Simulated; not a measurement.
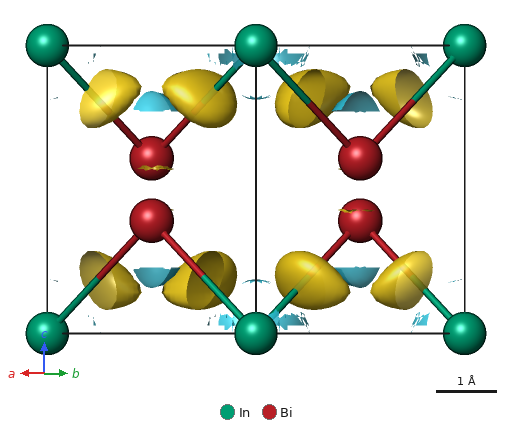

*InBi. Bonding charge density, ρ(crystal) − Σ ρ(neutral atoms): yellow surfaces at +0.02 and cyan ones at −0.02 e/Å³, in the conventional cell seen along [110] (the regions close to the nuclei are left out). Cores are masked to 0.9 Å (In) and 0.9 Å (Bi).*

Space group P4/nmm; the calculation finds a residual pressure of about −2 GPa at this fixed cell.

All numbers below come from DFT LDA, scalar-relativistic, plane waves, PAW.

Core electrons are frozen (PAW), so the fields are smoothed inside the atomic spheres.

```xyz
4
Lattice="4.9589 0.0000 0.0000 0.0000 4.9589 0.0000 0.0000 0.0000 4.8396" Properties=species:S:1:pos:R:3 pbc="T T T"
In    0.0000    0.0000    0.0000
In    2.4794    2.4794    0.0000
Bi    0.0000    2.4794    1.8962
Bi    2.4794    0.0000    2.9434
```

Q: What does the deformation density say about the bonding?

A: Bi–In (3.12 Å): Δρ is +0.03 e/Å³ at the midpoint. In–In (3.51 Å): Δρ is +0.007 e/Å³ at the midpoint. Over the whole cell, outside the masked cores, the largest gain, 0.03 e/Å³, lies 1.6 Å from an indium nucleus and 1.6 Å from a bismuth one, and the largest loss lies at the edge of the masked core of Bi. In all about 0.11 e an atom is rearranged against the free atoms.

Cost of the run: 77 s on 1 thread of Arm Neoverse N1, on a shared host, peak memory 0.53 GiB.
